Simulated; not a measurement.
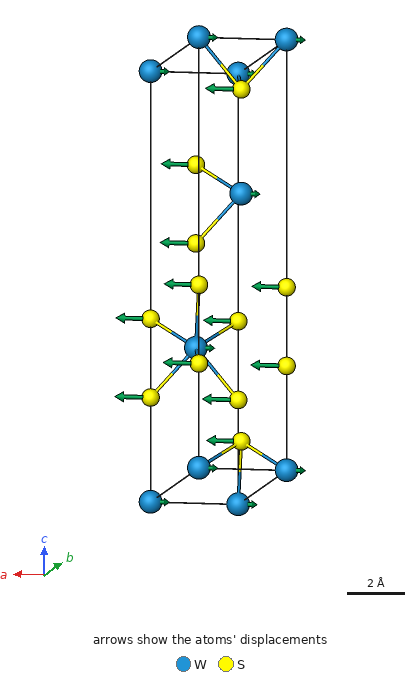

Normal modes of a crystal of WS2 relaxed at 7 GPa, space group R3m (No. 160), at the zone centre. The optical levels lie at 311 (×2), 363 (×2), 437, 445 cm⁻¹. One mode is drawn. The green arrows give the relative displacements of the atoms. Style: ball-and-stick. Shown: the conventional cell (3 times the calculation's cell), from a free direction. Lengths and directions refer to the drawn axes.

Theory: DFT PBEsol, scalar-relativistic, plane waves, PAW. (plane-wave cutoff 420 eV; k-point mesh 12 × 12 × 12; occupations fixed; target pressure 7 GPa; no spin polarisation)

Frequencies are those without the non-analytic (LO–TO) term.

Which of these frequencies is the drawn mode's?

The level at 363 cm⁻¹. This is the E mode (doubly degenerate; one member of the set is drawn), optical level 2 of 4, counted from below, infrared- and Raman-active by symmetry. The S sublattice moves against the W sublattice, along a; the kinetic energy is shared as S 74 %, W 26 %. Its infrared intensity is 0.46 (D/Å)²/amu for the set.

Limits of the set-up: without a dispersion correction the spacing of layers or molecules that only dispersion holds together is unreliable.

Timing: the PBEsol phonon run behind this took 6.8 min on one thread of Intel Xeon 6975P-C (Granite Rapids), with a peak memory of 1.7 GiB. Launch command: `dft run input.yaml --threads 1 --pin off --max-ram 3072MiB --backend cpu --events-out ev --progress --plain --runs-dir out`. The host was shared, and the program was a development build.
